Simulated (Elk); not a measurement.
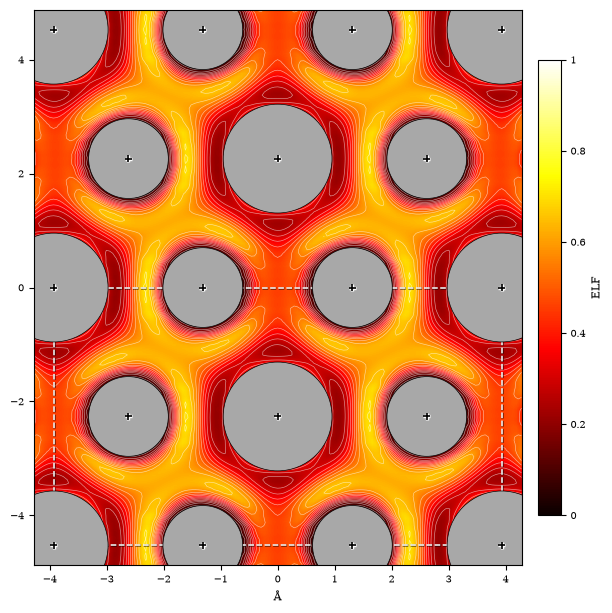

The ELF on a plane through atoms (crosses mark nuclei in the plane; grey discs cover the cores).

Computed with Kohn-Sham DFT of a periodic cell, PBE, APW+lo converged in Elk.

Candidates:
A. Si2Mo, a = 3.20 Å, b = 3.20 Å, c = 7.86 Å, α = 90.00°, β = 90.00°, γ = 90.00°. Space group I4/mmm.
B. PbO2, a = 5.40 Å, b = 5.40 Å, c = 5.40 Å, α = 90.00°, β = 90.00°, γ = 90.00°. Space group Fm-3m; a structure from a database of computed crystals, not necessarily the ambient phase.
C. SiTe2, a = 3.80 Å, b = 3.80 Å, c = 7.08 Å, α = 90.00°, β = 90.00°, γ = 120.00°. Space group P-3m1; a structure from a database of computed crystals, not necessarily the ambient phase.

Which system is this?

Candidate A: Si2Mo on the (110) plane of the conventional cell, which holds Mo and Si. Si–Mo (2.62 Å): the ELF peaks at about 0.65 in the valence shell of Si, 1.0 Å from its nucleus, and is about 0.40 at the midpoint.

Timing: 3 timed runs behind this (PBE single point; inputs of 3 atoms) needed 75 s to 1.7 min of wall time each, on 4 threads of various Arm Neoverse and Intel Xeon processors. Launch command: `OMP_NUM_THREADS=4 elk`. The hosts were shared with other jobs, which can slow a run.
